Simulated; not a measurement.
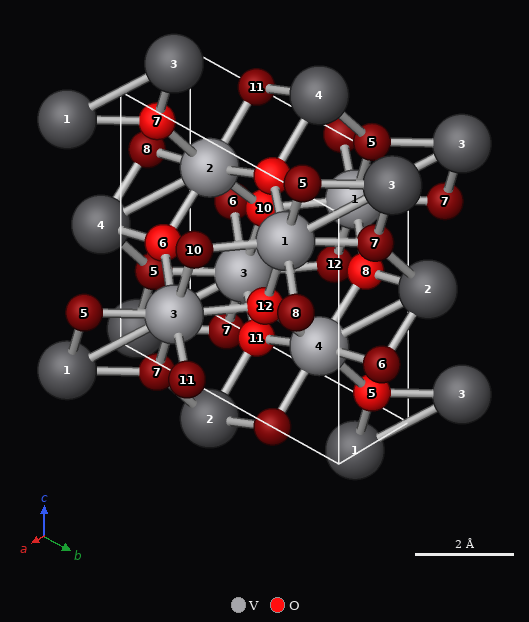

*The structure as given in the input (ball-and-stick view of the reduced cell, seen slightly off an axis; neighbours outside the cell are drawn fainter; atoms are numbered from 1 in the order of the input).*

**Run report: VO₂, geometry relaxation (part 1 of 3)**

The run: geometry relaxation of VO₂ (P2₁/c, 12 atoms in the cell). Method and program: DFT, PBE, plane-wave PAW, default files, scalar-relativistic, frozen cores, spin-polarised.

Its volume is 0.94 times that of the source entry. It belongs to a series of runs on one base structure; here: volume scaled by 0.94, ions relaxed. Figures and captions count atoms from 1; the log counts them from 0 in places.

The input:
```yaml
crystal:
  lattice:
    - [5.2396821444, 0.0, 0.0]
    - [0.0, 4.4247904531, 0.0]
    - [-2.2451918923, 0.0, 4.762587292]
  atoms:
    - { symbol: V, position: [0.2469633265, 0.0060780103, 0.2319902762], spin: 1.0 }
    - { symbol: V, position: [0.7530366735, 0.5060780103, 0.2680097238], spin: 1.0 }
    - { symbol: V, position: [0.7530366735, 0.9939219897, 0.7680097238], spin: 1.0 }
    - { symbol: V, position: [0.2469633265, 0.4939219897, 0.7319902762], spin: 1.0 }
    - { symbol: O, position: [0.1019127892, 0.7962055062, 0.8970292458] }
    - { symbol: O, position: [0.8980872108, 0.2962055062, 0.6029707542] }
    - { symbol: O, position: [0.8980872108, 0.2037944938, 0.1029707542] }
    - { symbol: O, position: [0.1019127892, 0.7037944938, 0.3970292458] }
    - { symbol: O, position: [0.4010260326, 0.3028522743, 0.0965852578] }
    - { symbol: O, position: [0.5989739674, 0.8028522743, 0.4034147422] }
    - { symbol: O, position: [0.5989739674, 0.6971477257, 0.9034147422] }
    - { symbol: O, position: [0.4010260326, 0.1971477257, 0.5965852578] }
magnetization:
  spin_polarized: true
kpoints:
  mp_grid: { grid: [8, 8, 8] }
scf:
  occupations: { method: fermi_dirac, width: 0.05 }
hamiltonian:
  xc: pbe
  pseudopotentials: { kind: paw, frozen_core: stored }
output:
  forces: true
  stress: true
  populations: true
  efg: { quadrupole_moments_barn: { V: -0.052, O: -0.02558 } }
  write_density: true
  write_potential: true
  elf: true
  volumetric_format: npy
relax:
  f_tol: 0.02
  max_steps: 60
```

Launch command:
```bash
dft run input.yaml --threads 4 --pin off --max-ram 8192MiB --backend cpu --events-out ev --progress --plain --runs-dir out
```

Output:
```
Warning: output.stress: scf.convergence.dr2_threshold = 1e-7 eV (the SCF's general default) is looser than the 1.2e-9 eV advised for a printed stress (1e-10 eV for each atom of the cell: 12). What an SCF threshold leaves in a stress goes as its square root, and in the free energy as the threshold itself, and one threshold admits the most on a small cell: of the crystals measured, under no hybrid functional and no lock of the moments, on runs that ended without the residual-converged pass, on stresses that held no estimate of that error, the worst erred by over 100 MPa in a component at 1e-7 eV an atom and by under 5 at 1e-10. Every solve of this run answers to scf.convergence.dr2_threshold, and the tensor of one is reported: a single SCF on the reported geometry and on this run's grids (its basis.xc_grid and basis.ecutrho_ratio typed), with scf.convergence.dr2_threshold at 1.2e-9 eV or tighter, prints it and tightens no other solve. Else set scf.convergence.dr2_threshold to 1.2e-9 eV or tighter. The threshold is an SCF's pass mark: one that does not reach it within its budget of iterations ends unconverged, or closes short of it on a stop that the run arms, and scf.convergence.dr2_threshold's page says what that costs each kind of run
Engine: dft, x86_64-unknown-linux-gnu
Pseudopotentials: kind: paw
Pseudopotential: V, paw, valence charge 13, recommended cutoff 420 eV (normal), V.paw
Pseudopotential: O, paw, valence charge 6, recommended cutoff 420 eV (normal), O.paw
Functional definition: PBE
  parameter kappa = 0.804
  parameter beta = 0.06672455060314922
  exchange = pbe_x(kappa = kappa, mu = beta*pi^2/3)
  correlation = pbe_c(beta = beta)
Crystal: 12 atoms, lattice volume = 110.418 Å³
Basis set: ecut = 420 eV, 2161 PW (Γ), exchange–correlation on 72×60×72 points (8 copies of the dense FFT grid, shifted against one another)
Bands: 64, of which v1, the nominal top of the filled ones, is band 50 counted from 1 (49 counted from 0)
Symmetry: 4 space group operations
Space group: P21/c (ITA 14), of the structure as read, at distance tolerance 4.8e-5 Å
Magnetic group: BNS 14.75 (UNI 82), of the structure as read, at distance tolerance 4.8e-5 Å
k-points: 170 of 512
Non-local potential: V, projectors of the file, l = 0: 3, l = 1: 2, l = 2: 3, l = 3: 1
Non-local potential: O, projectors of the file, l = 0: 2, l = 1: 2, l = 2: 1
PAW form: soft (Blöchl's): semilocal exchange-correlation on the pseudo side does not see the compensation charge
PAW one-centre angular grid: V, 590 points (default); XC on 64 Gauss nodes
PAW one-centre angular grid: O, 110 points (default); XC on 64 Gauss nodes
Initial density: superposition of atomic densities (chi_scale 0.1, normalization cell, long waves kept (reshape's long-wave potential 0.00 eV rms))
Starting moments: Σ|m| = 4 μB on 4 of 12 sites
Initial wavefunctions: pseudopotential atomic-orbital guess
Functional: x = pbe(κ = 0.804, μ = 0.2195149727645171), c = pbe(β = 0.06672455060314922)
SCF iter   1: F=—  HF=-16198.486555 eV  |F-HF|=—  |Δ(HF+E_count)|=         —  Δρ=3.77e-2 (↑3.29e-2 ↓3.77e-2)  dr2=4.41e0  dr2_m=1.54e-1  M=3.881 μB ∫|m|=4.179 μB  β_m=0.30  ethr=3.10e-3  ⟨swp⟩=5.7  Hψ=71427  notcnv=0  defer=29
Mixer restart at iter 1: flushing history
preconditioner: auto → Kerker (q_TF=auto, 2.684 Å⁻¹)  [metal: Δε(μ)=0.002 eV  Ē_g=10.460 eV  σ=0.050 eV  W_gap=0.01  n_scr=34 (ndim 8)  ℏωp=29.1 eV  f_vac=0.000  D(μ)=6.10/eV (n_scr^D=62)]
spin=Collinear: Kerker preconditioning applied to the charge; magnetization (m = ρ↑ − ρ↓) channel mixes plain (no charge-response kernel on spin).
SCF iter   2: F=—  HF=-16196.490866 eV  |F-HF|=—  |Δ(HF+E_count)|=    2.00e0  Δρ=2.39e-2 (↑2.39e-2 ↓2.36e-2)  dr2=1.92e0  dr2_m=9.69e-2  M=3.927 μB ∫|m|=4.285 μB  β_m=0.48  ethr=3.10e-3  ⟨swp⟩=2.0  Hψ=28566  notcnv=0  defer=683
SCF iter   3: F=—  HF=-16196.806034 eV  |F-HF|=—  |Δ(HF+E_count)|=   3.15e-1  Δρ=1.40e-2 (↑1.40e-2 ↓1.15e-2)  dr2=7.79e-1  dr2_m=2.00e-2  M=3.981 μB ∫|m|=4.451 μB  β_m=0.74  ethr=1.92e-3  ⟨swp⟩=2.7  Hψ=35545  notcnv=0  defer=683
SCF iter   4: F=—  HF=-16196.891661 eV  |F-HF|=—  |Δ(HF+E_count)|=   8.56e-2  Δρ=3.90e-3 (↑3.61e-3 ↓3.90e-3)  dr2=7.03e-2  dr2_m=5.34e-4  M=3.998 μB ∫|m|=4.615 μB  β_m=0.87  ethr=7.79e-4  ⟨swp⟩=2.2  Hψ=35040  notcnv=0  defer=683
SCF iter   5: F=—  HF=-16196.934088 eV  |F-HF|=—  |Δ(HF+E_count)|=         —  Δρ=3.14e-3 (↑3.14e-3 ↓2.43e-3)  dr2=2.87e-2  dr2_m=2.45e-4  M=3.998 μB ∫|m|=4.632 μB  β_m=0.87  ethr=7.03e-5  ⟨swp⟩=2.1  Hψ=39698  notcnv=0  defer=780
Mixer restart at iter 5: flushing history
SCF iter   6: F=—  HF=-16196.942529 eV  |F-HF|=—  |Δ(HF+E_count)|=   8.44e-3  Δρ=2.04e-3 (↑2.04e-3 ↓1.62e-3)  dr2=1.03e-2  dr2_m=8.60e-5  M=3.998 μB ∫|m|=4.644 μB  β_m=0.73  ethr=2.87e-5  ⟨swp⟩=2.0  Hψ=41384  notcnv=0  defer=780
SCF iter   7: F=—  HF=-16196.942296 eV  |F-HF|=—  |Δ(HF+E_count)|=   2.33e-4  Δρ=4.98e-4 (↑4.98e-4 ↓4.66e-4)  dr2=1.05e-3  dr2_m=5.45e-6  M=3.998 μB ∫|m|=4.638 μB  β_m=0.86  ethr=1.03e-5  ⟨swp⟩=2.5  Hψ=39327  notcnv=0  defer=780
SCF iter   8: F=—  HF=-16196.943101 eV  |F-HF|=—  |Δ(HF+E_count)|=   8.05e-4  Δρ=2.37e-4 (↑2.37e-4 ↓2.26e-4)  dr2=2.89e-4  dr2_m=1.96e-7  M=3.998 μB ∫|m|=4.639 μB  β_m=0.93  ethr=1.05e-6  ⟨swp⟩=2.0  Hψ=32180  notcnv=0  defer=779
SCF iter   9: F=—  HF=-16196.943182 eV  |F-HF|=—  |Δ(HF+E_count)|=   8.10e-5  Δρ=1.69e-4 (↑1.69e-4 ↓1.53e-4)  dr2=1.16e-4  dr2_m=1.55e-7  M=3.998 μB ∫|m|=4.638 μB  β_m=0.82  ethr=2.89e-7  ⟨swp⟩=2.0  Hψ=32265  notcnv=0  defer=779
SCF iter  10: F=—  HF=-16196.943167 eV  |F-HF|=—  |Δ(HF+E_count)|=   1.49e-5  Δρ=8.53e-5 (↑8.53e-5 ↓6.15e-5)  dr2=1.77e-5  dr2_m=2.17e-7  M=3.998 μB ∫|m|=4.637 μB  β_m=0.86  ethr=1.16e-7  ⟨swp⟩=2.0  Hψ=31627  notcnv=0  defer=779
SCF iter  11: F=—  HF=-16196.943173 eV  |F-HF|=—  |Δ(HF+E_count)|=   6.30e-6  Δρ=2.99e-5 (↑2.99e-5 ↓1.86e-5)  dr2=1.98e-6  dr2_m=3.77e-8  M=3.998 μB ∫|m|=4.637 μB  β_m=0.86  ethr=1.77e-8  ⟨swp⟩=2.0  Hψ=31328  notcnv=0  defer=779
SCF iter  12: F=-16196.943173 eV  HF=-16196.943173 eV  |F-HF|=4.99e-8  |Δ(HF+E_count)|=   1.02e-7  Δρ=4.17e-6 (↑3.94e-6 ↓4.17e-6)  dr2=7.01e-8  dr2_m=4.37e-10  M=3.998 μB ∫|m|=4.637 μB  ethr=1.98e-9  ⟨swp⟩=6.3  Hψ=133307  notcnv=0
SCF 1 converged in 12 iterations: F = -16196.943173 eV  dr2 = 7.01e-8
  greatest PAW one-centre occupation: 1.000 electrons in one spin orbital (limit 2), on the V atom at site 3 (counted from 0), in its partial waves of l = 0
relax step   1: F+E_penalty+E_count = -16196.94317321 eV  Δ(F+E_penalty+E_count) = +0.000e0 eV  max|allowed force component| = 3.169e-1 eV/Å  Δτ_max = 0.0000 Å  (12 SCF iters, dr2 threshold 1.00e-5 eV, accepted)
Initial density: handed on by an earlier stage of this run
Starting moments: Σ|m| = 4 μB on 4 of 12 sites; this step starts from the density that it was given
Initial wavefunctions: those handed on with the density
iter 1 solved again at ethr=4.99e-7 eV; its pass at ethr=3.10e-3 eV (dr2=4.99e-4 eV) is discarded
SCF iter   1: F=—  HF=-16196.952916 eV  |F-HF|=—  |Δ(HF+E_count)|=         —  Δρ=5.89e-4 (↑5.89e-4 ↓4.72e-4)  dr2=5.02e-4  dr2_m=9.45e-5  M=3.998 μB ∫|m|=4.640 μB  β_m=0.65  ethr=4.99e-7  ⟨swp⟩=2.0  Hψ=60651  notcnv=0  defer=764
preconditioner: auto → Kerker (q_TF=auto, 2.426 Å⁻¹)  [metal: Δε(μ)=0.003 eV  Ē_g=9.894 eV  σ=0.050 eV  W_gap=0.02  n_scr=26 (ndim 8)  ℏωp=29.1 eV  f_vac=0.012  D(μ)=4.77/eV (n_scr^D=42)]
spin=Collinear: Kerker preconditioning applied to the charge; magnetization (m = ρ↑ − ρ↓) channel mixes plain (no charge-response kernel on spin).
SCF iter   2: F=—  HF=-16196.952852 eV  |F-HF|=—  |Δ(HF+E_count)|=   6.40e-5  Δρ=2.78e-4 (↑2.78e-4 ↓2.09e-4)  dr2=1.07e-4  dr2_m=1.73e-5  M=3.998 μB ∫|m|=4.639 μB  β_m=0.61  ethr=4.99e-7  ⟨swp⟩=2.0  Hψ=29914  notcnv=0  defer=764
SCF iter   3: F=—  HF=-16196.952910 eV  |F-HF|=—  |Δ(HF+E_count)|=   5.78e-5  Δρ=1.13e-4 (↑1.13e-4 ↓1.01e-4)  dr2=4.78e-5  dr2_m=2.13e-6  M=3.998 μB ∫|m|=4.639 μB  β_m=0.68  ethr=1.07e-7  ⟨swp⟩=2.0  Hψ=31961  notcnv=0  defer=764
SCF iter   4: F=—  HF=-16196.952925 eV  |F-HF|=—  |Δ(HF+E_count)|=   1.56e-5  Δρ=5.31e-5 (↑5.31e-5 ↓4.15e-5)  dr2=8.66e-6  dr2_m=1.20e-7  M=3.998 μB ∫|m|=4.639 μB  β_m=0.74  ethr=4.78e-8  ⟨swp⟩=2.0  Hψ=30984  notcnv=0  defer=764
SCF iter   5: F=—  HF=-16196.952926 eV  |F-HF|=—  |Δ(HF+E_count)|=   3.52e-7  Δρ=1.67e-5 (↑1.67e-5 ↓1.66e-5)  dr2=2.13e-6  dr2_m=1.33e-8  M=3.998 μB ∫|m|=4.639 μB  β_m=0.87  ethr=8.66e-9  ⟨swp⟩=2.0  Hψ=30715  notcnv=0  defer=764
SCF iter   6: F=-16196.952923 eV  HF=-16196.952926 eV  |F-HF|=2.30e-6  |Δ(HF+E_count)|=   6.89e-8  Δρ=2.80e-5 (↑2.80e-5 ↓2.17e-5)  dr2=2.62e-6  dr2_m=1.35e-8  M=3.998 μB ∫|m|=4.639 μB  ethr=2.13e-9  ⟨swp⟩=6.6  Hψ=134249  notcnv=0
SCF 2 converged in 6 iterations: F = -16196.952923 eV  dr2 = 2.62e-6
[... from here on the iterations of each SCF are left out, up to the last one ...]
relax step   2: F+E_penalty+E_count = -16196.95292329 eV  Δ(F+E_penalty+E_count) = -9.750e-3 eV  max|allowed force component| = 1.993e-1 eV/Å  Δτ_max = 0.0073 Å  (6 SCF iters, dr2 threshold 6.28e-6 eV, accepted)
preconditioner: auto → Kerker (q_TF=auto, 2.426 Å⁻¹)  [metal: Δε(μ)=0.003 eV  Ē_g=9.875 eV  σ=0.050 eV  W_gap=0.02  n_scr=26 (ndim 8)  ℏωp=29.1 eV  f_vac=0.012  D(μ)=4.58/eV (n_scr^D=34)]
spin=Collinear: Kerker preconditioning applied to the charge; magnetization (m = ρ↑ − ρ↓) channel mixes plain (no charge-response kernel on spin).
SCF 3 converged in 7 iterations: F = -16196.960429 eV  dr2 = 5.16e-7
relax step   3: F+E_penalty+E_count = -16196.96042889 eV  Δ(F+E_penalty+E_count) = -7.506e-3 eV  max|allowed force component| = 9.565e-2 eV/Å  Δτ_max = 0.0122 Å  (7 SCF iters, dr2 threshold 2.48e-6 eV, accepted)
preconditioner: auto → Kerker (q_TF=auto, 2.426 Å⁻¹)  [metal: Δε(μ)=0.001 eV  Ē_g=9.874 eV  σ=0.050 eV  W_gap=0.01  n_scr=26 (ndim 8)  ℏωp=29.1 eV  f_vac=0.012  D(μ)=4.65/eV (n_scr^D=34)]
spin=Collinear: Kerker preconditioning applied to the charge; magnetization (m = ρ↑ − ρ↓) channel mixes plain (no charge-response kernel on spin).
SCF 4 converged in 6 iterations: F = -16196.962046 eV  dr2 = 1.76e-6
relax step   4: F+E_penalty+E_count = -16196.96204612 eV  Δ(F+E_penalty+E_count) = -1.617e-3 eV  max|allowed force component| = 7.014e-2 eV/Å  Δτ_max = 0.0169 Å  (6 SCF iters, dr2 threshold 2.11e-6 eV, accepted)
preconditioner: auto → Kerker (q_TF=auto, 2.426 Å⁻¹)  [metal: Δε(μ)=0.004 eV  Ē_g=9.870 eV  σ=0.050 eV  W_gap=0.02  n_scr=26 (ndim 8)  ℏωp=29.1 eV  f_vac=0.013  D(μ)=4.69/eV (n_scr^D=34)]
spin=Collinear: Kerker preconditioning applied to the charge; magnetization (m = ρ↑ − ρ↓) channel mixes plain (no charge-response kernel on spin).
SCF 5 converged in 7 iterations: F = -16196.963050 eV  dr2 = 1.11e-7
relax step   5: F+E_penalty+E_count = -16196.96305006 eV  Δ(F+E_penalty+E_count) = -1.004e-3 eV  max|allowed force component| = 4.324e-2 eV/Å  Δτ_max = 0.0030 Å  (7 SCF iters, dr2 threshold 1.13e-6 eV, accepted)
preconditioner: auto → Kerker (q_TF=auto, 2.427 Å⁻¹)  [metal: Δε(μ)=0.003 eV  Ē_g=9.872 eV  σ=0.050 eV  W_gap=0.01  n_scr=26 (ndim 8)  ℏωp=29.1 eV  f_vac=0.012  D(μ)=4.67/eV (n_scr^D=34)]
spin=Collinear: Kerker preconditioning applied to the charge; magnetization (m = ρ↑ − ρ↓) channel mixes plain (no charge-response kernel on spin).
SCF 6 converged in 5 iterations: F = -16196.963458 eV  dr2 = 5.03e-8
relax step   6: F+E_penalty+E_count = -16196.96345845 eV  Δ(F+E_penalty+E_count) = -4.084e-4 eV  max|allowed force component| = 3.227e-3 eV/Å  Δτ_max = 0.0090 Å  (5 SCF iters, dr2 threshold 7.10e-7 eV, accepted)
iter 1 solved again at ethr=4.68e-11 eV; its pass at ethr=3.10e-3 eV (dr2=4.68e-8 eV) is discarded
SCF iter   1: F=—  HF=-16196.963458 eV  |F-HF|=—  |Δ(HF+E_count)|=         —  Δρ=3.57e-6 (↑3.57e-6 ↓3.34e-6)  dr2=4.68e-8  dr2_m=6.44e-10  M=3.998 μB ∫|m|=4.646 μB  β_m=0.65  ethr=4.68e-11  ⟨swp⟩=1.0  Hψ=53042  notcnv=0  defer=772
spin=Collinear: Kerker preconditioning applied to the charge; magnetization (m = ρ↑ − ρ↓) channel mixes plain (no charge-response kernel on spin).
SCF iter   2: F=-16196.963458 eV  HF=-16196.963458 eV  |F-HF|=8.50e-9  |Δ(HF+E_count)|=   2.87e-8  Δρ=2.51e-6 (↑2.51e-6 ↓2.12e-6)  dr2=2.24e-8  dr2_m=2.08e-10  M=3.998 μB ∫|m|=4.646 μB  ethr=4.68e-11  ⟨swp⟩=5.4  Hψ=107528  notcnv=0
SCF 7 converged in 2 iterations: F = -16196.963458 eV  dr2 = 2.24e-8
relax step   7: F+E_penalty+E_count = -16196.96345846 eV  Δ(F+E_penalty+E_count) = -6.348e-9 eV  max|allowed force component| = 3.212e-3 eV/Å  Δτ_max = 0.0000 Å  (2 SCF iters, accepted)
```

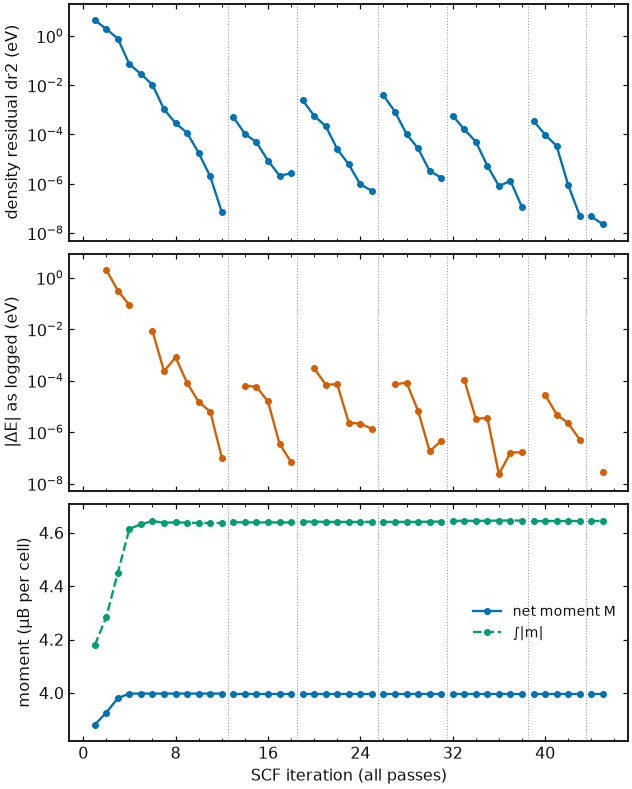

*Convergence of the self-consistent field: density residual dr2, size of the energy change and magnetic moment against the SCF iteration. The dotted lines part the SCF passes of the relaxation: geometry steps, rejected trials and re-solves on a re-selected basis.*

The 7 passes take 2 to 12 iterations each, 45 in all. The net moment goes from 3.9 to 4.0 μB per cell.

The run behind this (12 atoms in its input) took 2.1 min (wall time) on 4 threads of Intel Xeon 6975P-C (Granite Rapids), with a peak memory of 2.2 GiB. The host was shared, and the program was a development build.
